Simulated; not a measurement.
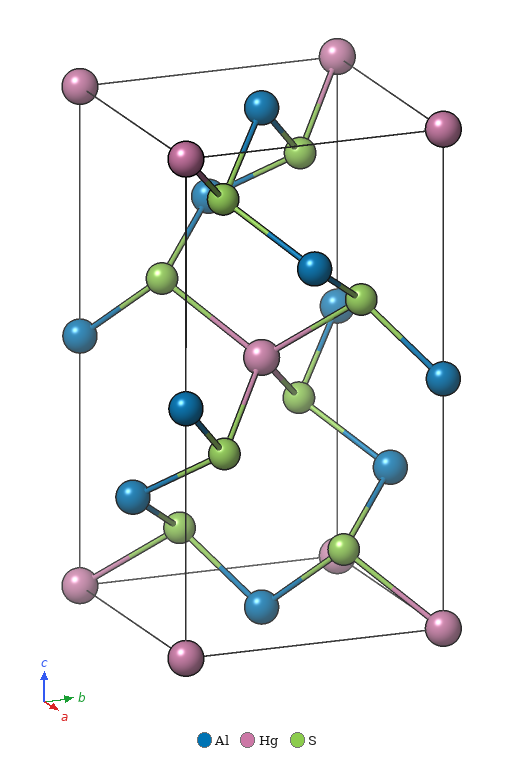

Shown here is a ball-and-stick view of the crystal, taken slightly off an axis. One conventional unit cell is framed, with atoms on its boundary repeated. Cell: a = 5.55 Å, b = 5.55 Å, c = 10.37 Å, α = 90.00°, β = 90.00°, γ = 90.00°.

About the cell: it is a structure as deposited in the Crystallography Open Database, scaled to 103.2 % of the listed volume, and it is unrelaxed. An electronic-structure calculation with the program was run on it.

What is this?

Chemical formula Al2HgS4. Space group I-4 (No. 82), lattice body-centred tetragonal. One cell contains 4 Al, 2 Hg, 8 S, 14 atoms in all. Each Al has four S in a distorted tetrahedral arrangement at about 2.3 to 2.4 Å. Hg is surrounded by four S in a tetrahedral arrangement at about 2.6 Å. The S atoms are each bonded to two Al and one Hg in a trigonal pyramidal arrangement (about 2.3 to 2.4 Å to Al, 2.6 Å to Hg). The bonds build a three-dimensional framework.

The calculation: DFT, PAW plane waves, r2SCAN, with a 500 eV plane-wave basis, k-points about 0.26 Å⁻¹ apart, Gaussian smearing of 0.024 eV, no spin polarisation.

Does it come out as a metal, or with a gap?

A semiconductor at this level, with a gap of 2.54 eV on the k-mesh.

Predict the Bader charges.

Al +2.28 to +2.32 e; Hg +0.59 e; S -1.30 e.

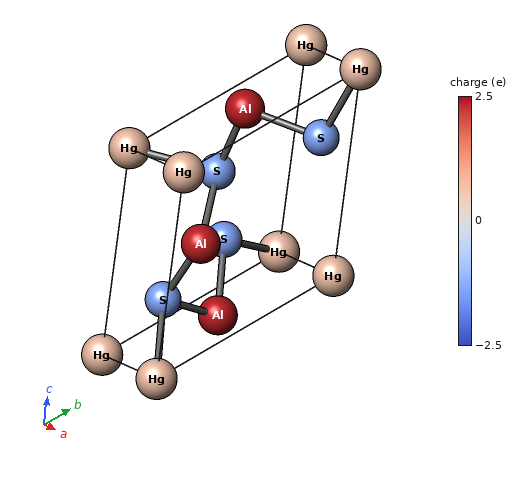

The atoms coloured by those charges. The run's cell of 7 atoms is drawn, so axes and origin can differ from the first picture.

Has the structure come to rest?

No. The largest force is 0.96 eV/Å, on S. The pressure is -3.1 GPa, so the cell would contract.

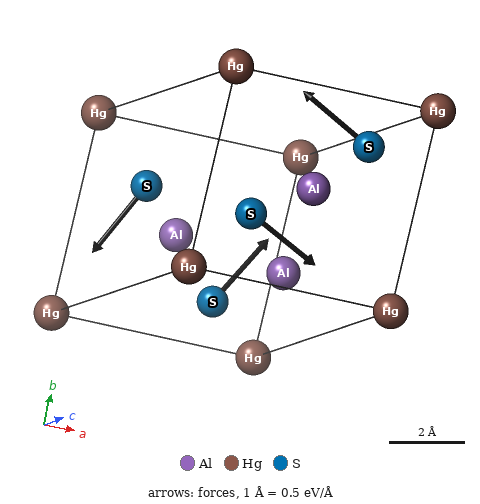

The forces as arrows. The run's cell of 7 atoms is drawn, so axes and origin can differ from the first picture.

Timing: the run behind this (7 atoms in its input) took 75 s of wall time on one thread (processor not recorded). The program was a development build.
